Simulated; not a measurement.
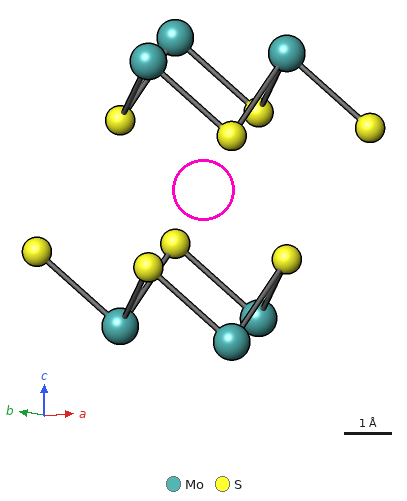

Perfect MoS2. The picture is a ball-and-stick view of the atoms within 4.6 Å of one point, in a slice 5.0 Å thick across the line of sight, seen from a free direction.

The calculation used DFT PBE+D3(BJ), scalar-relativistic, plane waves, PAW. Settings: plane-wave cutoff 420 eV; k-point mesh 3 × 3 × 2; occupations gaussian; smearing width 0.01 eV; mesh shifted by (0, 0, 0.5); no spin polarisation. The cell is small and the k-mesh coarse, so the numbers are rough. A uniform background neutralises the charged cell. The axes drawn are those of the host's conventional cell.

An extra lithium atom is put between the host's atoms (an interstitial) at the ringed place, in charge state +1. The supercell has 24 sites, and the atoms are relaxed at the host's cell.

### Predict the relaxed surroundings of the defect.

The Li atom starts with 6 S at 2.33 Å around its place and ends with 6 S at 2.40 Å. Of the host's atoms, a sulfur atom moves furthest from its site, by 0.10 Å.

The relaxed defect, seen from the same direction:

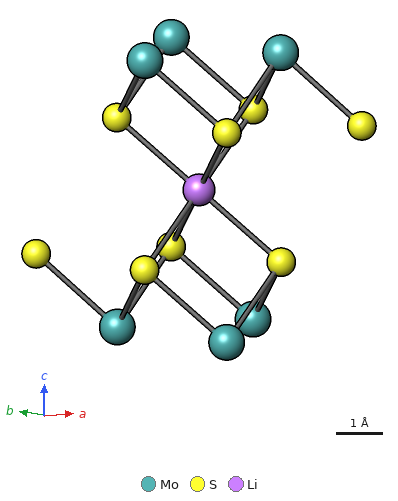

Wall time of the runs, where recorded: PBE+D3(BJ) single point (24 atoms), 2.7 s on 4 threads of AMD EPYC 7B13 (Zen 3); PBE+D3(BJ) relaxation (25 atoms), 34 s on 4 threads of Intel Xeon at 2.5 GHz (Skylake/Cascade Lake). The times give a sense of scale, and aren't a controlled comparison. The machines were shared, so the times are rough. The program was a development build.
